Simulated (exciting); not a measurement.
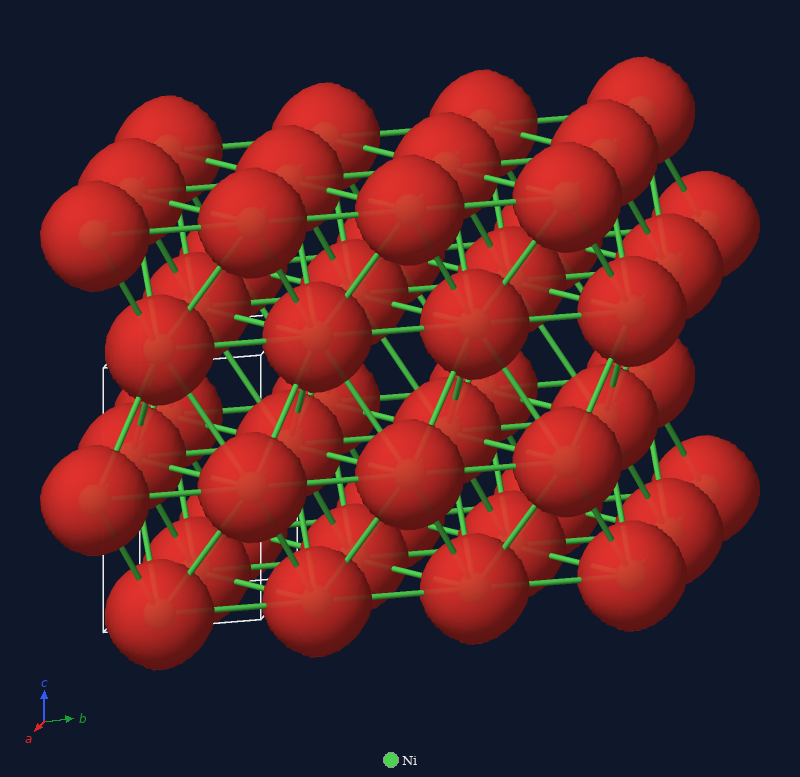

Ni. Isosurface of the spin density at +0.04 e/Å³ (red), seen slightly off an axis. Sticks mark near contacts.

Space group P6₃/mmc; a cell that goes back to a database of computed crystals (as listed there, or changed since), not necessarily the ambient phase; spin-polarised.

Level of theory: Kohn-Sham DFT of a periodic cell, PBEsol, all-electron LAPW+lo, shipped species files (exciting sodium).

The calculation treats all electrons.

Q: Which atoms carry the moments, and with what signs?

A: The largest spin moments sit on Ni: +0.7 μB (×2) in one cell of 2 atoms: parallel moments (a ferromagnetic arrangement) in this solution. The cell of the calculation (2 atoms) carries 1.3 μB of net spin moment.

Time and hardware: the PBEsol single point behind this (2 atoms in its input) took 12 min of wall time on one thread of Arm Neoverse V1. The command was `OMP_NUM_THREADS=1 exciting_smp`. The host was shared, so the time is rough.
